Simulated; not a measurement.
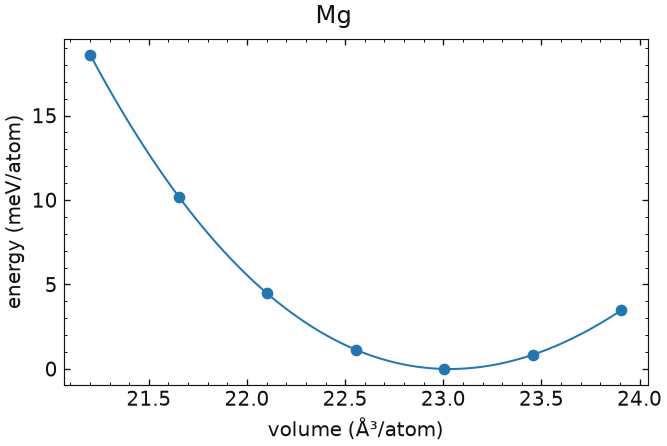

The picture above shows the energy against volume for Mg, space group R-3m (No. 166).

The given structure:
```
CELL_PARAMETERS angstrom
1.59269 0.91954 7.69988
-1.59269 0.91954 7.69988
0.00000 -1.83908 7.69988
ATOMIC_POSITIONS crystal
Mg 0.77806 0.77806 0.77806
Mg 0.22194 0.22194 0.22194
Mg 0.00000 0.00000 0.00000
```

Computed with an electronic-structure code: plane-wave DFT, no spin polarisation; energies at scaled volumes of the given cell, shape and fractions fixed, counted from the fit's minimum, third-order Birch-Murnaghan fit. Level: PBE.

- k mesh: 10×10×10
- occupations: Fermi–Dirac
- smearing width: 0.05 eV
- potentials: built-in PAW
- wave cutoff: 420 eV
- density cutoff: 1680 eV

How stiff is the solid, and where is its volume at rest?

A third-order Birch–Murnaghan fit gives V0 = 23.03 Å³/atom, B0 = 35.7 GPa and B′ = 4.0.

Note: the atomic fractions, and in a volume scan the shape, are frozen while scaling, which makes layered, chain and framework solids too stiff.

The PBE equation of state behind this (3 atoms in its input) took 25 s on 2 threads of Arm Neoverse V1. The host was shared, so the time is rough. The program was a development build.
